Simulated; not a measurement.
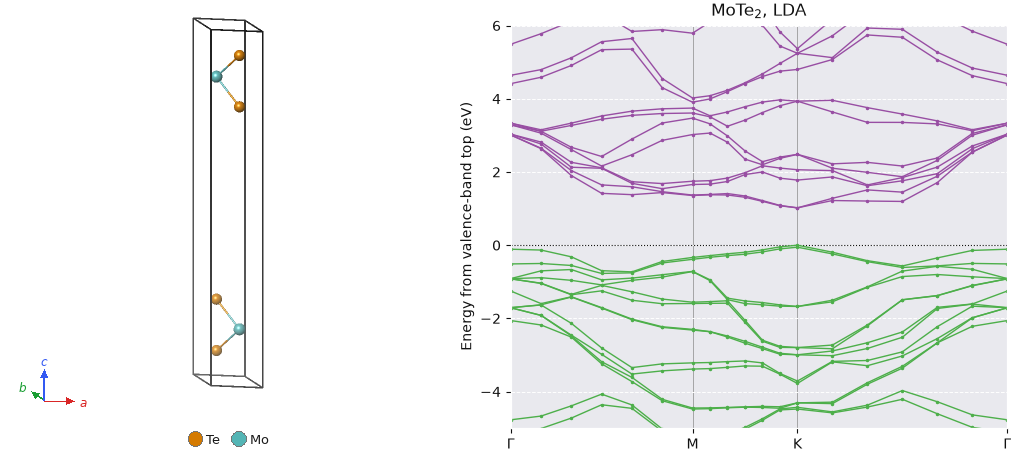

Band structure, beside the structure. Energies are counted from the top of the valence band. The path has few k points, so lines between them are rough.

System: a slab of MoTe2, 6 atoms in the cell.

```
Te Mo
1.0
     3.56039    0.00000    0.00000
    -1.78020    3.08339    0.00000
     0.00000    0.00000   24.81126
Te Mo
4 2
Direct
  0.33333 0.66667 0.22364
  0.66667 0.33333 0.92063
  0.66667 0.33333 0.77636
  0.33333 0.66667 0.07937
  0.66667 0.33333 0.15154
  0.33333 0.66667 0.84846
```

Computed with an electronic-structure code: LDA, all-electron LAPW, no spin polarisation, no spin-orbit coupling, 9×9×2 k mesh.

### Metal, semiconductor or insulator, and what is the gap?

A semiconductor. The gap along this path is 1.02 eV and direct: both edges lie at K.

### What are the direct gaps at K, M and Γ?

The direct gaps are 1.02 eV at K, 1.69 eV at M and 3.12 eV at Γ.

Spin-orbit coupling is left out, which matters for Te and Mo. The spacing between the layers, which shifts such gaps, was taken as given. LDA, GGA and most meta-GGA functionals understate gaps.

The LDA band structure behind this (6 atoms in its input) took 27 s on 4 threads of Intel Xeon 6975P-C (Granite Rapids), with a peak memory of 1.2 GiB. Launch command: `dft run input.yaml --threads 4 --pin off --max-ram 12288MiB --backend cpu --events-out ev --progress --plain --runs-dir out`. The host was shared, and the program was a development build.
